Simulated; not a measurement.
System: WSe₂, space group P-6m2 (No. 187).

Structure:
```
CELL_PARAMETERS angstrom
3.31436 0.00000 0.00000
-1.65718 2.87032 0.00000
0.00000 0.00000 16.65868
ATOMIC_POSITIONS crystal
W 0.00000 0.00000 0.00000
Se 0.33333 0.66667 0.09970
Se 0.33333 0.66667 0.90030
```

Computed with an electronic-structure code: all atoms of one element of a crystal moved along a line, all else fixed, by plane-wave density functional theory with PAW datasets, free energies less that of the undisturbed cell, pressure positive in compression; scalar-relativistic. Level: r2SCAN, no spin polarisation.

- wave cutoff: 500 eV
- k mesh: 12×12×2
- occupations: Gaussian
- smearing width: 0.05 eV
- k shift: (0, 0, 0) (mesh steps)
- start: relaxed
- moved element: W
- direction: (0, 0, 1) (Cartesian unit vector)

The points at displacement −0.075, −0.025, 0.05 and 0.1 follow from computed ones by symmetry.

Predict the energy change, force along the direction (sum over moved atoms), pressure and gap on the k mesh against displacement. The displacement takes the values −0.1000, −0.0750, −0.0500, −0.0250, 0.0000, 0.0250, 0.0500, 0.0625, 0.0750, 0.0875, 0.1000 Å.

The energy rises on both sides of the starting structure, which is therefore the lowest of these points. The energy change is 0.1483 eV/cell at displacement −0.1000 Å and 0.1483 eV/cell at 0.1000 Å; the lowest computed point is at displacement 0.0000 Å (0.0000 eV/cell). The force along the direction (sum over moved atoms) falls from 2.96 eV/Å at displacement −0.1000 Å to −2.96 eV/Å at 0.1000 Å, and changes sign near 0.000 Å. The pressure goes from 0.325 GPa at displacement −0.1000 Å to 0.325 GPa at 0.1000 Å, not monotonically, with a low of 0.001 GPa at 0.0000 Å.

```
displacement (Å)  energy change (eV/cell)  force along the direction (sum over moved atoms) (eV/Å)  pressure (GPa)  gap on the k mesh (eV)
         -0.1000                   0.1483                                                     2.96           0.325                   1.649
         -0.0750                   0.0835                                                     2.22           0.183                   1.647
         -0.0500                   0.0371                                                     1.48           0.082                   1.646
         -0.0250                   0.0093                                                     0.74           0.021                   1.645
          0.0000                   0.0000                                                     0.00           0.001                   1.644
          0.0250                   0.0093                                                    -0.74           0.021                   1.645
          0.0500                   0.0371                                                    -1.48           0.082                   1.646
          0.0625                   0.0580                                                    -1.85           0.127                   1.646
          0.0750                   0.0835                                                    -2.22           0.183                   1.647
          0.0875                   0.1136                                                    -2.59           0.249                   1.648
          0.1000                   0.1483                                                    -2.96           0.325                   1.649
```

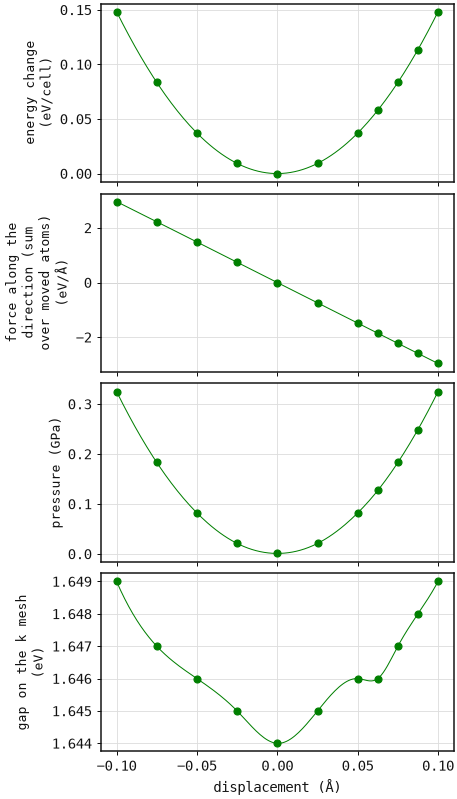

Run times: 7 of the runs behind this (r2SCAN single point; inputs of 3 atoms) needed 61 to 88 s of wall time each (median 64 s), on one thread of Intel Xeon at 2.5 GHz (Skylake/Cascade Lake). Launch command: `dft run input.yaml --threads 1 --pin off --max-ram 2560MiB --backend cpu --events-out ev --progress --plain --runs-dir out`. The hosts were shared with other jobs. The program was a development build.
